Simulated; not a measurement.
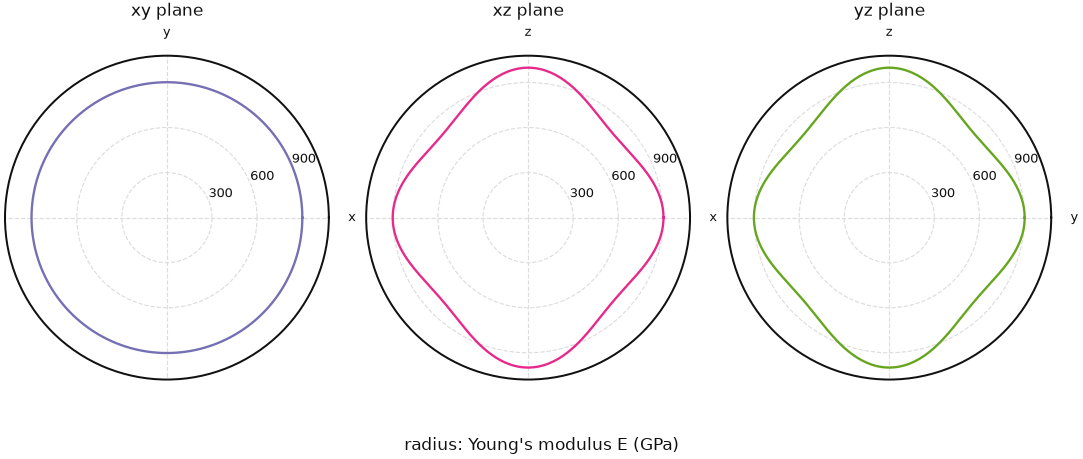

Plotted: Young's modulus as a function of direction in the xy, xz and yz planes.

Calculation: plane-wave DFT, no spin polarisation; elastic constants in Voigt order on the axes of the given cell. Level: PBE.

**For which of these solids was it computed?**
A. BN, P6_3mc (No. 186), 6.0 Å³/atom
B. CdSe, P6_3mc (No. 186), 28.1 Å³/atom
C. BaO₂, I4/mmm (No. 139), 16.3 Å³/atom

A, BN: E along x, y, z: 902, 902, 998 GPa. The others give: BaO₂, E along x, y, z: 99.1, 99.1, 139 GPa; CdSe, E along x, y, z: 36.7, 36.7, 54.4 GPa.

For BN, limits of the calculation: pulay correction over one gpa.

Timing: 3 timed runs behind this (PBE elastic-constant) took 29 to 87 s of wall time each, on 1 to 2 threads of Intel Xeon Platinum 8488C (Sapphire Rapids) or Intel Xeon at 2.3 GHz. Shared hosts; development build.
